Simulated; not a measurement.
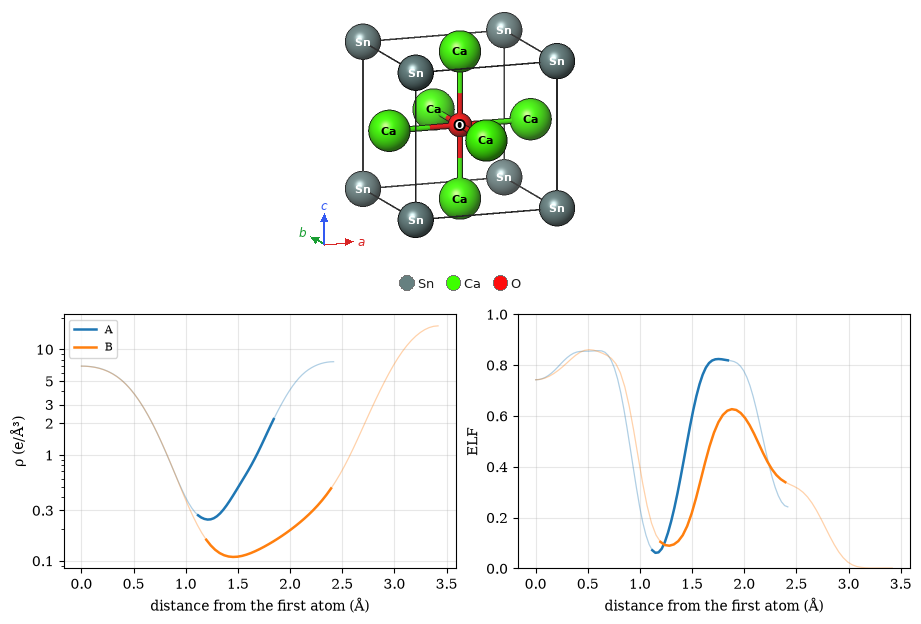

Figure 1: Ca₃SnO. Valence pseudo-density and electron localisation function along straight lines between neighbouring atoms. Thin, pale parts lie inside the atomic spheres. The structure is drawn too.

Space group Pm-3m.

The calculation used Kohn-Sham DFT of a periodic cell, PBE, built-in PAW.

The density is the valence pseudo-density of a PAW calculation; it isn't the true density close to the nuclei.

> Which curve belongs to which contact (Ca–O and Ca–Sn)? The first atom named is at distance zero.

Curve A: Ca–O (2.42 Å): the density is about 0.25 e/Å³ at the midpoint; the ELF peaks at about 0.80 in the valence shell of O, 0.7 Å from its nucleus, and is about 0.10 at the midpoint: no shared electron pair shows on this line. Curve B: Ca–Sn (3.42 Å): ρ is about 0.13 e/Å³ halfway, with its minimum of 0.11 e/Å³ about 1.5 Å from Ca; the ELF peaks at about 0.65 in the valence shell of Sn, 1.5 Å from its nucleus, and drops to about 0.10 between the two atoms.

Run time: the PBE single point behind this (5 atoms in its input) took 2.6 s on 2 threads of Arm Neoverse V2, with a peak memory of 0.39 GiB. The command was `dft run input.yaml --threads 2 --pin off --max-ram 5120MiB --backend cpu --events-out ev --progress --plain --runs-dir out`. The host was shared, and the program was a development build.
